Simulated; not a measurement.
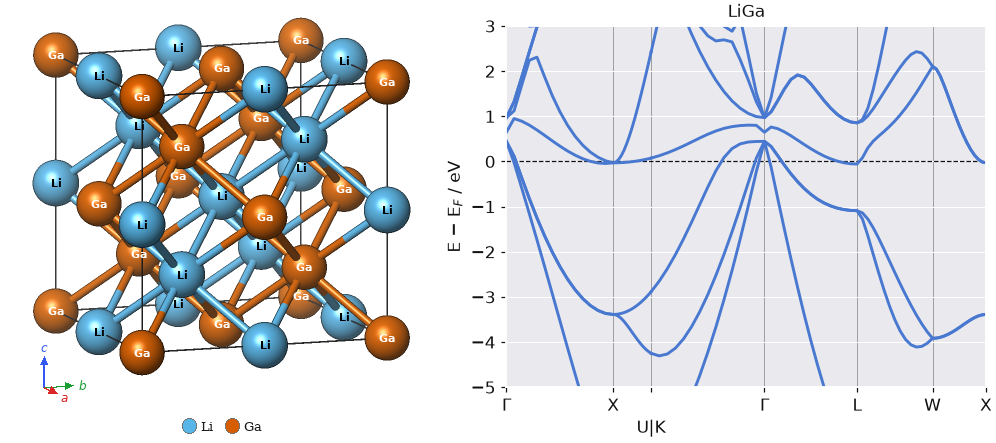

Band structure, beside the structure. Energies are counted from the Fermi level.

Calculation on LiGa, space group Fd-3m, 4 atoms in the cell, LiGa type; a = 4.35 Å, b = 4.35 Å, c = 4.35 Å, α = 60.00°, β = 60.00°, γ = 60.00°.

Level of theory: DFT PBEsol, scalar-relativistic, plane waves, PAW, no spin polarisation, 8×8×8 k mesh.

Metal, semiconductor or insulator?

A metal: bands cross the Fermi level along this path.

Which levels at W lie nearest to the Fermi level?

At W the nearest levels lie 3.92 eV below and 2.10 eV above the Fermi level.

Time and hardware: the PBEsol single point behind this (4 atoms in its input) took 5.2 s on 4 threads (processor not recorded). The program was a development build.
